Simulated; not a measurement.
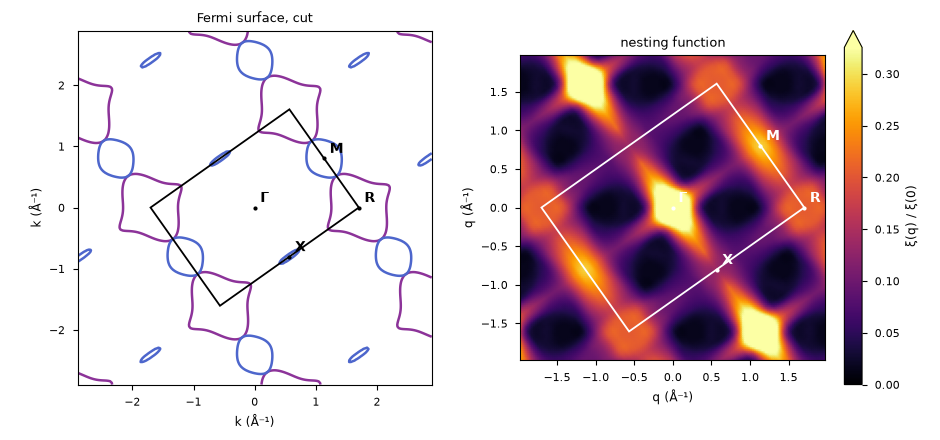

InRh (Pm-3m): a cut of the Fermi surface and the nesting function ξ(q) = Σ δ(ε_k) δ(ε_k+q) over all sheets (each δ a Gaussian as wide as the level changes between mesh points, at least 0.03 eV; heights depend on it), both in the plane through Γ, R and M.

All numbers here come from DFT PBE, scalar-relativistic, plane waves, PAW; levels and slopes on a dense k mesh at the converged density. No spin polarisation. Mesh 34×34×34, interpolated with the band slopes. Unrelaxed database geometry (residual pressure 6 GPa).

Where is the strongest nesting away from q = 0?

Answer. The highest maximum lies at M, at q = (0.00, −0.50, −0.50) in units of the primitive reciprocal vectors. It reaches 0.30 of the value at q = 0, against a mean of 0.11. A peak of ξ alone doesn't prove an instability there.

Spin-orbit coupling is left out; with In and Rh it can split, shift or remove sheets. Necks and pockets thinner than about two mesh steps aren't resolved, so separate pockets may in truth be joined.

The run behind this (2 atoms in its input) took 23 s of wall time on one thread of Intel Xeon Platinum 8488C (Sapphire Rapids). Launch command: `dft run input.yaml --threads 1 --pin off --max-ram 3072MiB --backend cpu --events-out ev --progress --plain --runs-dir out`. The host was shared with other jobs. The program was a development build.
